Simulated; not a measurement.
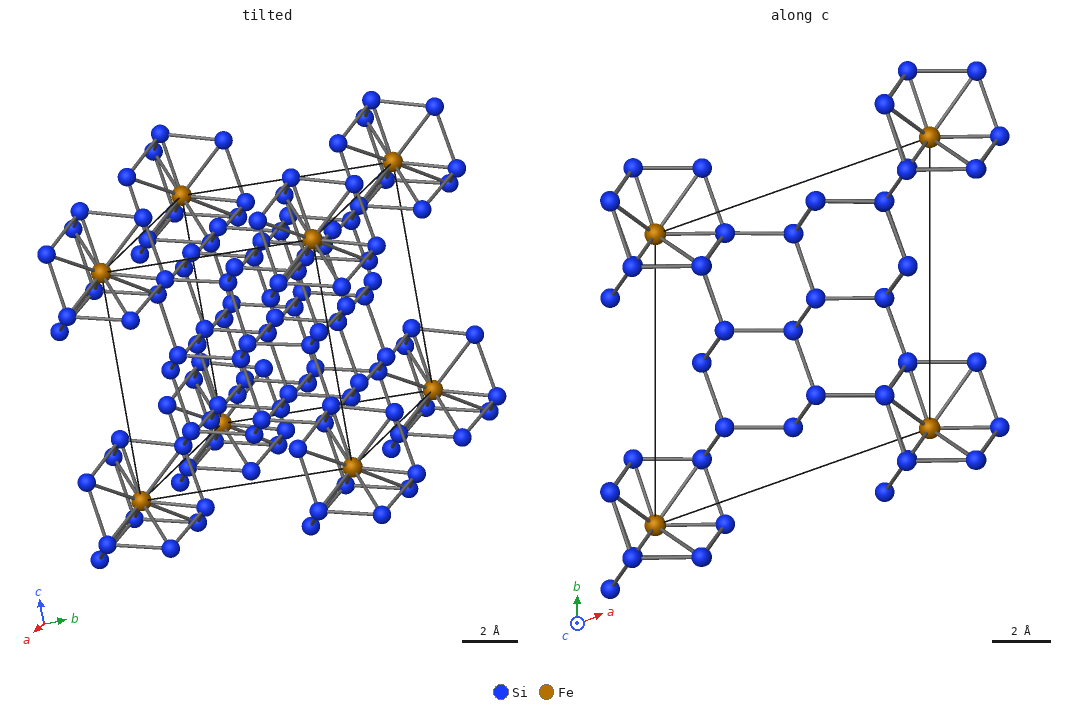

Ball-and-stick drawing of the structure, looking slightly off an axis and along the c axis. Thin lines show the simulation cell, with boundary atoms drawn in all their periodic places. Some neighbours outside the box are added. Cell: a = 11.604 Å, b = 11.604 Å, c = 11.604 Å, α = 60.00°, β = 60.00°, γ = 60.00°.

- Chemical formula FeSi₅₄.
- Cell content 1 Fe, 54 Si; Z = 1.
- Each Fe has ten Si at about 2.4 to 2.8 Å.
- The bonds build a three-dimensional framework.

Origin of the cell: a structure listed in the Materials Project, repeated into a supercell with a point defect put in. Later steps of the study changed the cell or its atoms. It was run through an electronic-structure code as a DFT input.

Cost: the PBE path search behind this (55 atoms in its input) took 37 min of wall time on 8 threads of Intel Xeon 6975P-C (Granite Rapids), with a peak memory of 18 GiB. The host was shared with other jobs. The program was a development build.
